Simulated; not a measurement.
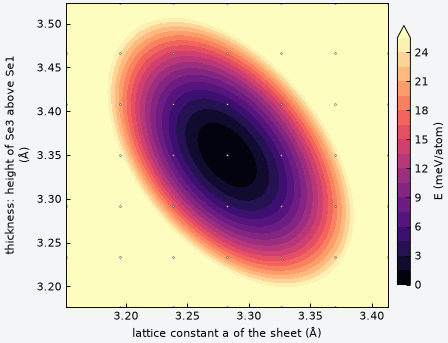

A two-dimensional sheet of MoSe₂ (3 atoms in the cell). The lattice constant and the thickness of a sheet are varied, nothing relaxed. First axis: lattice constant a of the sheet (both vectors scaled alike). Second axis: thickness: height of Se3 above Se1, all heights scaled alike. The grid has 7 × 7 points. Points are written as (first, second). Energies are in meV/atom, from the lowest grid point. All numbers below come from DFT PBE+D3(BJ), scalar-relativistic, plane waves, PAW. Settings: cutoff 420 eV, k-mesh 9×9×1, gaussian smearing 0.02 eV, no spin polarisation.

In the figure: filled contours, dots at the grid points, one colour for all values above the top of the scale. Between grid points the surface is interpolated.

Where is the minimum, and how stiff is the well along each coordinate?

The interpolated minimum is at the first coordinate ≈ 3.282 Å, the second coordinate ≈ 3.350 Å. The curvatures there are about 19 eV/Å² and 8.2 eV/Å², with a cross term of about 5.9 eV/Å² (per cell of 3 atoms). Round the minimum the valley is somewhat tilted: raising the first coordinate shifts the best value of the second coordinate downwards (coupling k₁₂/√(k₁₁k₂₂) about 0.5).

PAW datasets: the set soft_1.

Run time: the run behind this (3 atoms in its input) took 9.3 min of wall time on 2 threads of Arm Neoverse N1. Command: `dft run input.yaml --threads 2 --pin off --max-ram 6144MiB --backend cpu --events-out ev --progress --plain --runs-dir out`. The host was shared, so the time is rough. The program was a development build.
